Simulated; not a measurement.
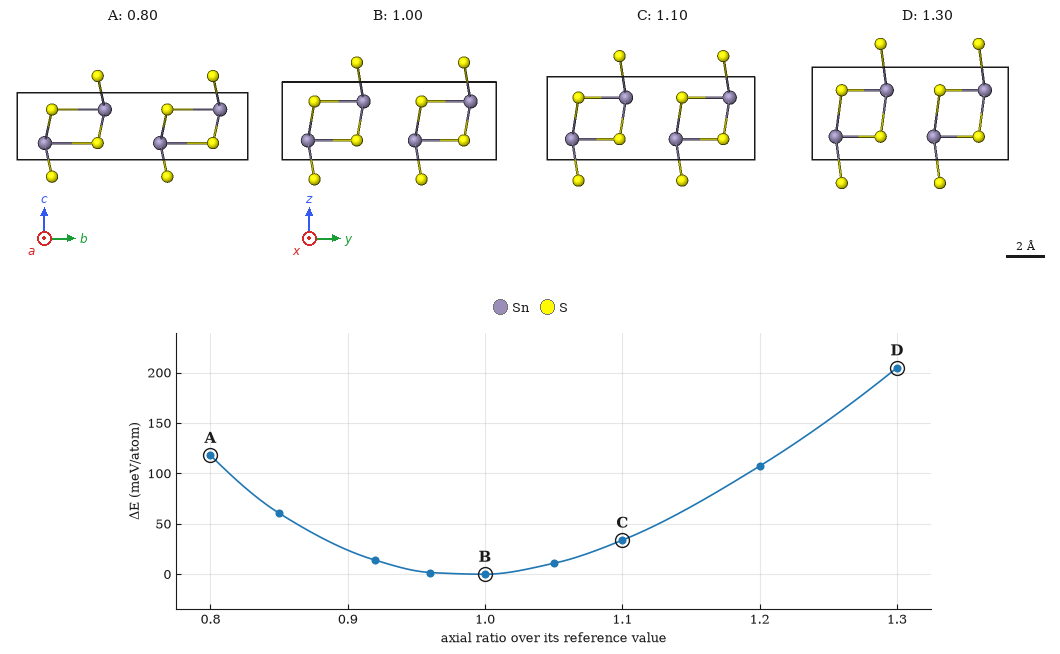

Solid SnS (Cmcm): the ratio of the cell's length along z to its lengths across, counted as 1 for the reference, is changed at fixed volume (a c/a path), with the atoms kept at their fractional coordinates. x, y and z are the Cartesian axes of the input. The lettered frames are marked on the plot. Style: ball-and-stick. Shown: the conventional cell (2 times the calculation's cell), repeated 1 × 1 × 1 with one cell outlined, along the a axis. Lengths and directions refer to the drawn axes.

These are results of an electronic-structure code, DFT LDA, scalar-relativistic, plane waves, PAW, not measurements. Settings: plane-wave cutoff 420 eV; k-point mesh 8 × 8 × 8; occupations gaussian; smearing width 0.05 eV; no spin polarisation. Energies (free energies at the smearing named) are counted from the cell as listed in its source, which wasn't relaxed.

What does the scan show?

Of the computed points the lowest is at the relative ratio 1.00, 0.0 meV/atom. The end points stand at 117.9 meV/atom (0.80) and 204.7 meV/atom (1.30). The unrelaxed reference is under a pressure of −5.8 GPa. The distortion keeps the space group Cmcm. At the relative ratio 1.30 the cell of the drawing goes a 4.148 → 3.801 Å, b 11.480 → 10.519 Å, c 4.177 → 4.975 Å. The band gap on the mesh, 0.70 eV in the reference, closes at 0.80, 0.85, 0.92.

Cost: 9 of the runs behind this (LDA single point; inputs of 4 atoms) took 13 to 24 s of wall time each (median 16 s), on one thread of Intel Xeon at 2.7 GHz. Launch command: `dft run input.yaml --threads 1 --pin off --max-ram 2560MiB --backend cpu --events-out ev --progress --plain --runs-dir out`. The hosts were shared, and the program was a development build.
